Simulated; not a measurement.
System: TiO₂, space group P3_121 (No. 152).

Starting cell:
```yaml
crystal:
  lattice:
    - [5.56199, 0.00000, 0.00000]
    - [-2.78099, 4.81682, 0.00000]
    - [0.00000, 0.00000, 6.06023]
  atoms:
    - { symbol: Ti, position: [0.46617, 0.00000, 0.33333] }
    - { symbol: Ti, position: [0.00000, 0.46617, 0.66667] }
    - { symbol: Ti, position: [0.53383, 0.53383, 0.00000] }
    - { symbol: O, position: [0.41894, 0.27174, 0.21360] }
    - { symbol: O, position: [0.72826, 0.14720, 0.54693] }
    - { symbol: O, position: [0.85280, 0.58106, 0.88027] }
    - { symbol: O, position: [0.27174, 0.41894, 0.78640] }
    - { symbol: O, position: [0.14720, 0.72826, 0.45307] }
    - { symbol: O, position: [0.58106, 0.85280, 0.11973] }
```

Method: one atom of a crystal moved along a line, all else fixed, by plane-wave density functional theory with PAW datasets, free energies less that of the undisturbed cell; scalar-relativistic. Level: r2SCAN, no spin polarisation.

wave cutoff 500 eV; k mesh 6×6×4; occupations Gaussian; smearing width 0.05 eV; k shift (0, 0, 0) (mesh steps); start relaxed; moved atom 4; direction (0.7071, 0.7071, 0) (Cartesian unit vector).

What does the calculation give for the energy change and force along the direction (sum over moved atoms) against displacement? The displacement takes the values −0.10, −0.06, 0.00, 0.04, 0.08 Å.

The energy rises on both sides of the starting structure, which is therefore the lowest of these points. The energy change is 0.0333 eV/cell at displacement −0.10 Å and 0.0216 eV/cell at 0.08 Å; the lowest computed point is at displacement 0.00 Å (0.0000 eV/cell), and no other minimum shows. The force along the direction (sum over moved atoms) falls from 0.67 eV/Å at displacement −0.10 Å to −0.54 eV/Å at 0.08 Å, and changes sign near 0.00 Å.

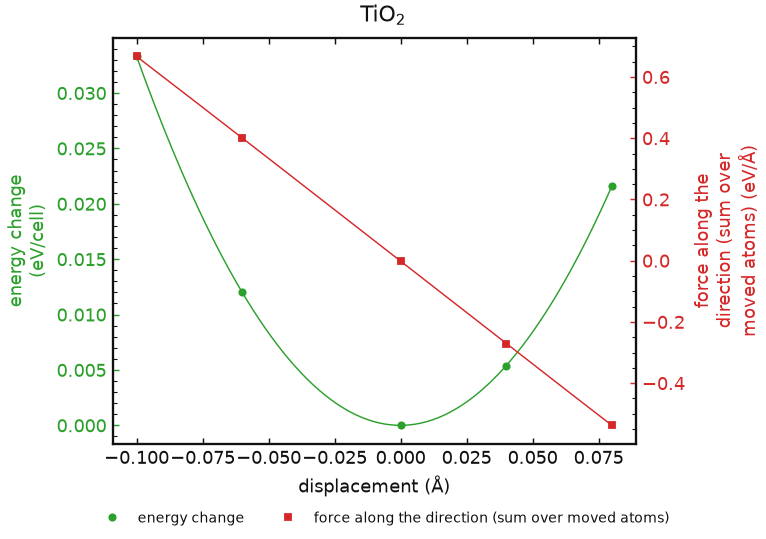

Cost: 5 of the runs behind this (r2SCAN single point; inputs of 9 atoms) took 4.6 s to 2.1 min of wall time each (median 94 s), on 2 threads of AMD EPYC 9R45 (Zen 5) or Arm Neoverse N1. Launch command: `dft run input.yaml --threads 2 --pin off --max-ram 5120MiB --backend cpu --events-out ev --progress --plain --runs-dir out`. The hosts were shared with other jobs. The program was a development build.
